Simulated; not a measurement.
Geometry relaxation of GeSe (part 1 of 3)

The run: geometry relaxation of GeSe (Pnma, 8 atoms in the cell). Method and program: DFT PBE+D3(BJ), scalar-relativistic, plane waves, PAW, no spin polarisation.

The structure derives from an entry of the Crystallography Open Database.

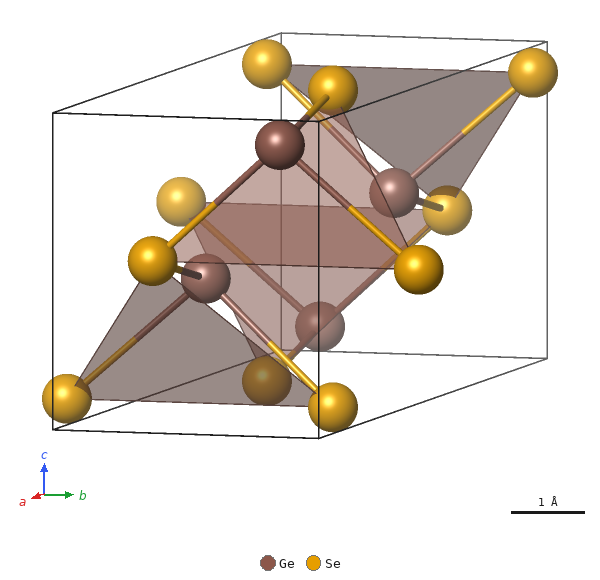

**Figure 1.** The starting structure (polyhedral view of the cell of the calculation, seen slightly off an axis; polyhedra are completed across the faces of the cell).

**Results in brief**

```csv
quantity,value
outcome,converged
space group (tolerance 0.01 Å),Pnma (62)
electrons treated,120
free energy,−39060.9092 eV
Fermi energy,8.671 eV
gap on the k-point mesh,0.73 eV
pressure,−0.01 GPa
final volume,188.22 Å³
largest force (length of the vector) at the end,0.001 eV/Å
final cell,"a = 10.962 Å, b = 3.877 Å, c = 4.429 Å, α = 90.00°, β = 90.00°, γ = 90.00°"
hardware,"2 threads of AMD EPYC (Zen 3), 192 GiB of memory available, shared host"
wall time,4.3 min (CPU time 8.6 min)
peak memory,0.92 GiB
```

**Input**
```yaml
crystal:
  lattice:
    - [10.833, 0.0, 0.0]
    - [0.0, 3.8355, 0.0]
    - [0.0, 0.0, 4.3954]
  atoms:
    - { symbol: Ge, position: [0.37899, 0.75, 0.6113] }
    - { symbol: Ge, position: [0.12101, 0.25, 0.1113] }
    - { symbol: Ge, position: [0.87899, 0.75, 0.8887] }
    - { symbol: Ge, position: [0.62101, 0.25, 0.3887] }
    - { symbol: Se, position: [0.1465, 0.75, 0.4976] }
    - { symbol: Se, position: [0.3535, 0.25, 0.9976] }
    - { symbol: Se, position: [0.6465, 0.75, 0.0024] }
    - { symbol: Se, position: [0.8535, 0.25, 0.5024] }
basis:
  ecutwfc: 420
kpoints:
  mp_grid: { grid: [4, 8, 6] }
hamiltonian:
  xc: pbe
  dispersion: d3bj
scf:
  occupations: { method: gaussian, width: 0.02 }
output:
  forces: true
  stress: true
  eigenvalues: true
relax:
  adjacent_minimum: "off"
  f_tol: 0.005
  max_steps: 80
  cell: { stress_tol: 0.05 }
```

Command:
```bash
dft run input.yaml --threads 2 --pin off --max-ram 5120MiB --backend cpu --events-out ev --progress --plain --runs-dir out
```

**The program's output**
```
Engine: dft, x86_64-unknown-linux-gnu
Pseudopotentials: kind: paw
Pseudopotential: Ge, paw, valence charge 14, recommended cutoff 420 eV (normal), Ge.paw
Pseudopotential: Se, paw, valence charge 16, recommended cutoff 420 eV (normal), Se.paw
Functional definition: PBE
  parameter kappa = 0.804
  parameter beta = 0.06672455060314922
  exchange = pbe_x(kappa = kappa, mu = beta*pi^2/3)
  correlation = pbe_c(beta = beta)
Crystal: 8 atoms, lattice volume = 182.629 Å³
Basis set: ecut = 420 eV, 3595 PW (Γ), exchange–correlation on 150×54×60 points (8 copies of the dense FFT grid, shifted against one another)
Bands: 72, of which v1, the nominal top of the filled ones, is band 60 counted from 1 (59 counted from 0)
Symmetry: 8 space group operations
Space group: Pnma (ITA 62), of the structure as read, at distance tolerance 5.7e-5 Å
k-points: 60 of 192
Non-local potential: Ge, projectors of the file, l = 0: 2, l = 1: 2, l = 2: 3, l = 3: 1
Non-local potential: Se, projectors of the file, l = 0: 2, l = 1: 2, l = 2: 3, l = 3: 1
PAW form: soft (Blöchl's): semilocal exchange-correlation on the pseudo side does not see the compensation charge
PAW one-centre angular grid: Ge, 590 points (default); XC on 64 Gauss nodes
PAW one-centre angular grid: Se, 590 points (default); XC on 64 Gauss nodes
Initial density: superposition of atomic densities (neutral atoms: chi_scale 0, normalization atom), corrected by the library's trained network
Initial wavefunctions: pseudopotential atomic-orbital guess
Functional: x = pbe(κ = 0.804, μ = 0.2195149727645171), c = pbe(β = 0.06672455060314922)
SCF iter   1: F=—  HF=-39060.866722 eV  |F-HF|=—  |Δ(HF+E_count)|=         —  Δρ=1.41e-3  dr2=4.62e-3  ethr=1.77e-3  ⟨swp⟩=6.1  Hψ=14897  notcnv=0  defer=3
preconditioner: auto → Resta (q_TF=auto, 2.544 Å⁻¹)  ε∞=2.7  [insulator: Δε(μ)=0.662 eV  Ē_g=18.678 eV  σ=0.020 eV  W_gap=1.00  n_scr=56 (ndim 8)  ℏωp=24.6 eV  f_vac=0.001  D(μ)=0.00/eV (n_scr^D=0)  ε∞_Penn≈2.7]
SCF iter   2: F=—  HF=-39060.864820 eV  |F-HF|=—  |Δ(HF+E_count)|=   1.90e-3  Δρ=7.07e-4  dr2=9.54e-4  ethr=3.85e-6  ⟨swp⟩=2.0  Hψ=8956  notcnv=0  defer=335
SCF iter   3: F=—  HF=-39060.865209 eV  |F-HF|=—  |Δ(HF+E_count)|=   3.90e-4  Δρ=1.94e-4  dr2=5.24e-5  ethr=7.95e-7  ⟨swp⟩=2.0  Hψ=7628  notcnv=0  defer=335
SCF iter   4: F=—  HF=-39060.865133 eV  |F-HF|=—  |Δ(HF+E_count)|=   7.68e-5  Δρ=8.41e-5  dr2=1.05e-5  ethr=4.36e-8  ⟨swp⟩=2.0  Hψ=7583  notcnv=0  defer=335
SCF iter   5: F=—  HF=-39060.865142 eV  |F-HF|=—  |Δ(HF+E_count)|=   9.44e-6  Δρ=1.51e-5  dr2=4.59e-7  ethr=8.74e-9  ⟨swp⟩=2.3  Hψ=6879  notcnv=0  defer=335
SCF iter   6: F=-39060.865142 eV  HF=-39060.865142 eV  |F-HF|=1.50e-8  |Δ(HF+E_count)|=   1.78e-7  Δρ=5.03e-6  dr2=4.19e-8  ethr=8.33e-11  ⟨swp⟩=7.9  Hψ=18557  notcnv=0
WARN: dispersion: an atom stands within reach of a switch of its C6 between two reference coordination numbers of its element: through that C6 alone, e_disp changes by 0.025 eV or more while the distances to its neighbours run over a stretch of 0.05 Å that contains this geometry (sites counted from 0 in the run's list of atoms or, in a supercell that it derives, in that cell's: here a list of 8) — site 0 (Ge): coordination number 3.372 (about 3.16 to 3.59 with every neighbour 0.05 Å farther or nearer), switch near 3.408 between the references 2.919 (weight 0.57) and 3.897 (weight 0.43), e_disp changing by some 0.03 eV; site 1 (Ge): coordination number 3.372 (about 3.16 to 3.59 with every neighbour 0.05 Å farther or nearer), switch near 3.408 between the references 2.919 (weight 0.57) and 3.897 (weight 0.43), e_disp changing by some 0.03 eV; site 2 (Ge): coordination number 3.372 (about 3.16 to 3.59 with every neighbour 0.05 Å farther or nearer), switch near 3.408 between the references 2.919 (weight 0.57) and 3.897 (weight 0.43), e_disp changing by some 0.03 eV; site 3 (Ge): coordination number 3.372 (about 3.16 to 3.59 with every neighbour 0.05 Å farther or nearer), switch near 3.408 between the references 2.919 (weight 0.57) and 3.897 (weight 0.43), e_disp changing by some 0.03 eV; some 0.13 eV in sum. This is how the published method behaves, and the energy and the forces stay consistent. Where you compare this geometry's total energy with another's, compare their components.e_disp too, and, where the geometries are yours to choose, keep both on one side of the switch, which a site's coordination number tells: a relaxation that ends in reach of it can search the other side under relax.adjacent_minimum: search, except where no move that the cell, the constraints and the symmetry allow carries the atom there
SCF 1 converged in 6 iterations: F = -39060.865142 eV  dr2 = 4.19e-8
  greatest PAW one-centre occupation: 1.000 electrons in one spin orbital (limit 2), on the Se atom at site 6 (counted from 0), in its partial waves of l = 2
relax step   1: F+E_penalty+E_count = -39060.86514228 eV  Δ(F+E_penalty+E_count) = +0.000e0 eV  max|allowed force component| = 9.062e-2 eV/Å  Δτ_max = 0.0000 Å  P = +2.446 GPa  Ω = 182.629 Å³  (6 SCF iters, dr2 threshold 1.00e-7 eV, accepted)
Crystal: 8 atoms, lattice volume = 205.502 Å³
Basis set: ecut = 420 eV, 4047 PW (Γ), exchange–correlation on 150×54×60 points (8 copies of the dense FFT grid, shifted against one another)
Initial density: handed on by an earlier stage of this run
Initial wavefunctions: those handed on with the density
iter 1 solved again at ethr=1.44e-4 eV; its pass at ethr=3.10e-3 eV (dr2=1.73e-1 eV) is discarded
SCF iter   1: F=—  HF=-39060.740050 eV  |F-HF|=—  |Δ(HF+E_count)|=         —  Δρ=8.12e-3  dr2=1.72e-1  ethr=1.44e-4  ⟨swp⟩=2.2  Hψ=23776  notcnv=0
preconditioner: auto → Resta (q_TF=auto, 2.494 Å⁻¹)  ε∞=4.3  [insulator: Δε(μ)=1.146 eV  Ē_g=8.961 eV  σ=0.020 eV  W_gap=1.00  n_scr=56 (ndim 8)  ℏωp=16.4 eV  f_vac=0.019  D(μ)=0.00/eV (n_scr^D=0)  ε∞_Penn≈4.3]
SCF iter   2: F=—  HF=-39060.704682 eV  |F-HF|=—  |Δ(HF+E_count)|=   3.54e-2  Δρ=3.78e-3  dr2=3.02e-2  ethr=1.43e-4  ⟨swp⟩=3.0  Hψ=5899  notcnv=0
SCF iter   3: F=—  HF=-39060.701634 eV  |F-HF|=—  |Δ(HF+E_count)|=   3.05e-3  Δρ=9.14e-4  dr2=1.73e-3  ethr=2.51e-5  ⟨swp⟩=4.0  Hψ=9322  notcnv=0
SCF iter   4: F=—  HF=-39060.701839 eV  |F-HF|=—  |Δ(HF+E_count)|=   2.05e-4  Δρ=4.01e-4  dr2=4.41e-4  ethr=1.44e-6  ⟨swp⟩=2.0  Hψ=8063  notcnv=0
SCF iter   5: F=—  HF=-39060.701919 eV  |F-HF|=—  |Δ(HF+E_count)|=   8.07e-5  Δρ=1.03e-4  dr2=4.14e-5  ethr=3.68e-7  ⟨swp⟩=3.0  Hψ=7920  notcnv=0
SCF iter   6: F=—  HF=-39060.701929 eV  |F-HF|=—  |Δ(HF+E_count)|=   9.46e-6  Δρ=4.99e-5  dr2=4.35e-6  ethr=3.45e-8  ⟨swp⟩=2.0  Hψ=6720  notcnv=0
SCF iter   7: F=-39060.701930 eV  HF=-39060.701930 eV  |F-HF|=1.72e-7  |Δ(HF+E_count)|=   1.15e-6  Δρ=1.84e-5  dr2=7.60e-7  ethr=6.67e-10  ⟨swp⟩=7.1  Hψ=20127  notcnv=0
SCF 2 converged in 7 iterations: F = -39060.701930 eV  dr2 = 7.60e-7
[... from here on the iterations of each SCF are left out, up to the last one ...]
relax step   2: F+E_penalty+E_count = -39060.70193010 eV  Δ(F+E_penalty+E_count) = +1.632e-1 eV  max|allowed force component| = 1.341e-1 eV/Å  Δτ_max = 0.1138 Å  P = -2.557 GPa  Ω = 205.502 Å³  energy of the carried Pulay correction = -2.660e-3 eV  (7 SCF iters, dr2 threshold 8.00e-7 eV, rejected (line search))
Crystal: 8 atoms, lattice volume = 191.672 Å³
Basis set: ecut = 420 eV, 3747 PW (Γ), exchange–correlation on 150×54×60 points (8 copies of the dense FFT grid, shifted against one another)
preconditioner: auto → Resta (q_TF=auto, 2.523 Å⁻¹)  ε∞=4.5  [insulator: Δε(μ)=0.802 eV  Ē_g=9.108 eV  σ=0.020 eV  W_gap=1.00  n_scr=56 (ndim 8)  ℏωp=17.0 eV  f_vac=0.002  D(μ)=0.00/eV (n_scr^D=0)  ε∞_Penn≈4.5]
SCF 3 converged in 10 iterations: F = -39060.890721 eV  dr2 = 2.79e-11
relax step   3: F+E_penalty+E_count = -39060.89072075 eV  Δ(F+E_penalty+E_count) = -2.558e-2 eV  max|allowed force component| = 9.263e-2 eV/Å  Δτ_max = 0.0541 Å  P = -0.565 GPa  Ω = 191.672 Å³  energy of the carried Pulay correction = -1.090e-3 eV  (10 SCF iters, accepted)
Crystal: 8 atoms, lattice volume = 188.781 Å³
Basis set: ecut = 420 eV, 3711 PW (Γ), exchange–correlation on 150×54×60 points (8 copies of the dense FFT grid, shifted against one another)
preconditioner: auto → Resta (q_TF=auto, 2.530 Å⁻¹)  ε∞=4.5  [insulator: Δε(μ)=0.785 eV  Ē_g=9.162 eV  σ=0.020 eV  W_gap=1.00  n_scr=56 (ndim 8)  ℏωp=17.1 eV  f_vac=0.002  D(μ)=0.00/eV (n_scr^D=0)  ε∞_Penn≈4.5]
WARN: dispersion: an atom stands within reach of a switch of its C6 between two reference coordination numbers of its element: through that C6 alone, e_disp changes by 0.025 eV or more while the distances to its neighbours run over a stretch of 0.05 Å that contains this geometry (sites counted from 0 in the run's list of atoms or, in a supercell that it derives, in that cell's: here a list of 8) — site 0 (Ge): coordination number 3.225 (about 3.03 to 3.42 with every neighbour 0.05 Å farther or nearer), switch near 3.408 between the references 2.919 (weight 0.81) and 3.897 (weight 0.19), e_disp changing by some 0.03 eV; site 1 (Ge): coordination number 3.225 (about 3.03 to 3.42 with every neighbour 0.05 Å farther or nearer), switch near 3.408 between the references 2.919 (weight 0.81) and 3.897 (weight 0.19), e_disp changing by some 0.03 eV; site 2 (Ge): coordination number 3.225 (about 3.03 to 3.42 with every neighbour 0.05 Å farther or nearer), switch near 3.408 between the references 2.919 (weight 0.81) and 3.897 (weight 0.19), e_disp changing by some 0.03 eV; site 3 (Ge): coordination number 3.225 (about 3.03 to 3.42 with every neighbour 0.05 Å farther or nearer), switch near 3.408 between the references 2.919 (weight 0.81) and 3.897 (weight 0.19), e_disp changing by some 0.03 eV; some 0.11 eV in sum. This is how the published method behaves, and the energy and the forces stay consistent. Where you compare this geometry's total energy with another's, compare their components.e_disp too, and, where the geometries are yours to choose, keep both on one side of the switch, which a site's coordination number tells: a relaxation that ends in reach of it can search the other side under relax.adjacent_minimum: search, except where no move that the cell, the constraints and the symmetry allow carries the atom there
SCF 4 converged in 5 iterations: F = -39060.903790 eV  dr2 = 4.04e-7
relax step   4: F+E_penalty+E_count = -39060.90378990 eV  Δ(F+E_penalty+E_count) = -1.307e-2 eV  max|allowed force component| = 7.450e-2 eV/Å  Δτ_max = 0.0198 Å  P = +0.162 GPa  Ω = 188.781 Å³  energy of the carried Pulay correction = -7.475e-4 eV  (5 SCF iters, dr2 threshold 8.00e-7 eV, accepted)
Crystal: 8 atoms, lattice volume = 188.856 Å³
preconditioner: auto → Resta (q_TF=auto, 2.530 Å⁻¹)  ε∞=4.5  [insulator: Δε(μ)=0.781 eV  Ē_g=9.145 eV  σ=0.020 eV  W_gap=1.00  n_scr=56 (ndim 8)  ℏωp=17.1 eV  f_vac=0.002  D(μ)=0.00/eV (n_scr^D=0)  ε∞_Penn≈4.5]
WARN: dispersion: an atom stands within reach of a switch of its C6 between two reference coordination numbers of its element: through that C6 alone, e_disp changes by 0.025 eV or more while the distances to its neighbours run over a stretch of 0.05 Å that contains this geometry (sites counted from 0 in the run's list of atoms or, in a supercell that it derives, in that cell's: here a list of 8) — site 0 (Ge): coordination number 3.222 (about 3.02 to 3.43 with every neighbour 0.05 Å farther or nearer), switch near 3.408 between the references 2.919 (weight 0.81) and 3.897 (weight 0.19), e_disp changing by some 0.03 eV; site 1 (Ge): coordination number 3.222 (about 3.02 to 3.43 with every neighbour 0.05 Å farther or nearer), switch near 3.408 between the references 2.919 (weight 0.81) and 3.897 (weight 0.19), e_disp changing by some 0.03 eV; site 2 (Ge): coordination number 3.222 (about 3.02 to 3.43 with every neighbour 0.05 Å farther or nearer), switch near 3.408 between the references 2.919 (weight 0.81) and 3.897 (weight 0.19), e_disp changing by some 0.03 eV; site 3 (Ge): coordination number 3.222 (about 3.02 to 3.43 with every neighbour 0.05 Å farther or nearer), switch near 3.408 between the references 2.919 (weight 0.81) and 3.897 (weight 0.19), e_disp changing by some 0.03 eV; some 0.11 eV in sum. This is how the published method behaves, and the energy and the forces stay consistent. Where you compare this geometry's total energy with another's, compare their components.e_disp too, and, where the geometries are yours to choose, keep both on one side of the switch, which a site's coordination number tells: a relaxation that ends in reach of it can search the other side under relax.adjacent_minimum: search, except where no move that the cell, the constraints and the symmetry allow carries the atom there
SCF 5 converged in 5 iterations: F = -39060.905406 eV  dr2 = 2.62e-7
relax step   5: F+E_penalty+E_count = -39060.90540563 eV  Δ(F+E_penalty+E_count) = -1.616e-3 eV  max|allowed force component| = 6.419e-2 eV/Å  Δτ_max = 0.0256 Å  P = -0.079 GPa  Ω = 188.856 Å³  energy of the carried Pulay correction = -7.565e-4 eV  (5 SCF iters, dr2 threshold 3.47e-7 eV, accepted)
```
